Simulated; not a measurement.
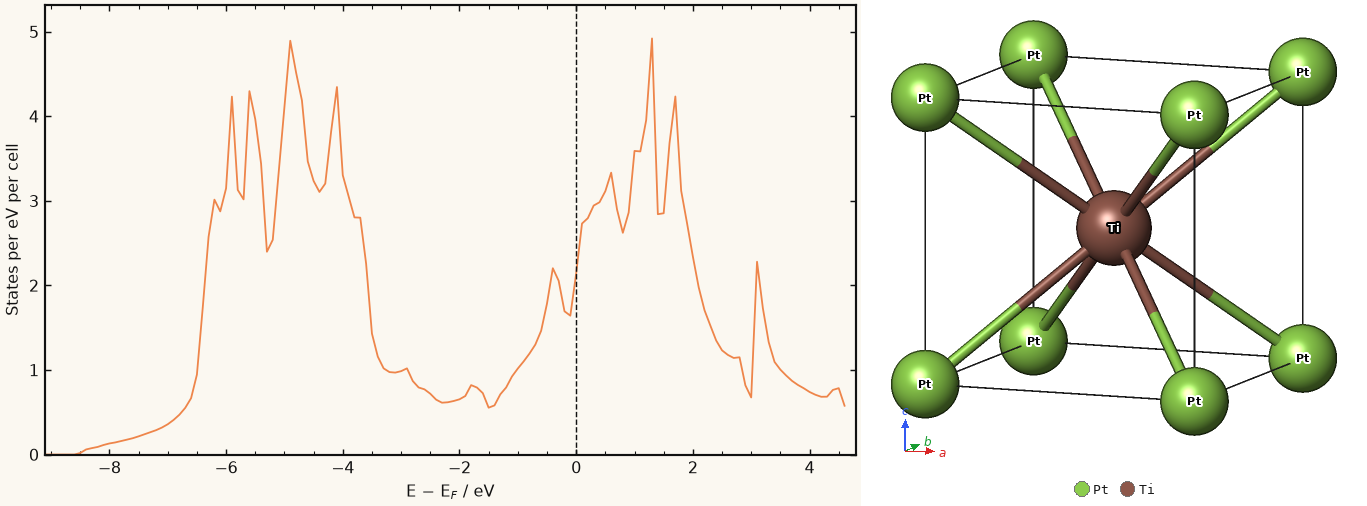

Density of states, beside the structure. Energies are counted from the Fermi level.

Calculation on CsCl-type TiPt, space group Pm-3m (No. 221), 2 atoms in the cell; cubic a = 3.192 Å.

PBE, Pt d U = 4 eV, Ti d U = 4 eV, built-in PAW, no spin polarisation, no spin-orbit coupling, 8×8×8 k mesh in the self-consistent step, 420 eV cutoff, Fermi-Dirac smearing of 0.05 eV.

Question: Metal or insulator, and how many states lie at the Fermi level?

Answer: It is a metal. The density of states at the Fermi level is about 2.2 per eV and cell (mean within 0.25 eV), or 1.1 per atom.

The density of states comes from the program's own step for it, whose mesh and broadening can differ from those of the self-consistent step. U without spin polarisation on a metal has little footing. The U is typed as a test and isn't derived for this compound. Spin-orbit coupling is left out, which matters for Pt. The k mesh is thin for a metal, so its Fermi level is uncertain. The cell is at 8 GPa in this functional.

Time and hardware: the run behind this (2 atoms in its input) took 2.8 s on 2 threads of Arm Neoverse V1, with a peak memory of 0.32 GiB. The host was shared, so the time is rough. The program was a development build.
